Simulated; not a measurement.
```cif
data_structure
_symmetry_space_group_name_H-M 'P 1'
_symmetry_Int_Tables_number 1
_cell_length_a 3.1598
_cell_length_b 3.1598
_cell_length_c 32.2910
_cell_angle_alpha 90.000
_cell_angle_beta 90.000
_cell_angle_gamma 120.000
_cell_volume 279.21
loop_
_atom_site_label
_atom_site_type_symbol
_atom_site_fract_x
_atom_site_fract_y
_atom_site_fract_z
_atom_site_occupancy
S1 S 0.33333 0.66667 0.45120 1
W1 W 0.66667 0.33333 0.50001 1
S2 S 0.33333 0.66667 0.54881 1
```

The calculation used DFT PBE+D3(BJ), scalar-relativistic, plane waves, PAW.

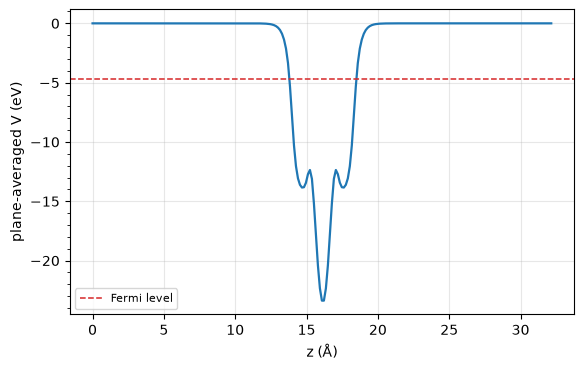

WS2 (slab). Plane average of the electrostatic potential energy of an electron across the slab.

Question: How far above the Fermi level of the calculation is the vacuum level?

Answer: 4.7 eV. The slab has a gap, so where the Fermi level lies in it, or at its edge, is a convention, and this isn't a work function in the metallic sense.

Question: What are the slab's thickness and the vacuum gap?

Answer: The outermost nuclei are 3.2 Å apart, in 3 atomic planes; the rest of the cell's height, 29.1 Å, is vacuum.

A run of the PBE+D3(BJ) cell relaxation behind this (3 atoms in its input) took 52 s (wall time) on one thread of Arm Neoverse V1. Launch command: `dft run input.yaml --threads 1 --pin off --max-ram 3072MiB --backend cpu --events-out ev --progress --plain --runs-dir out`. The host was shared, so the time is rough. The program was a development build.
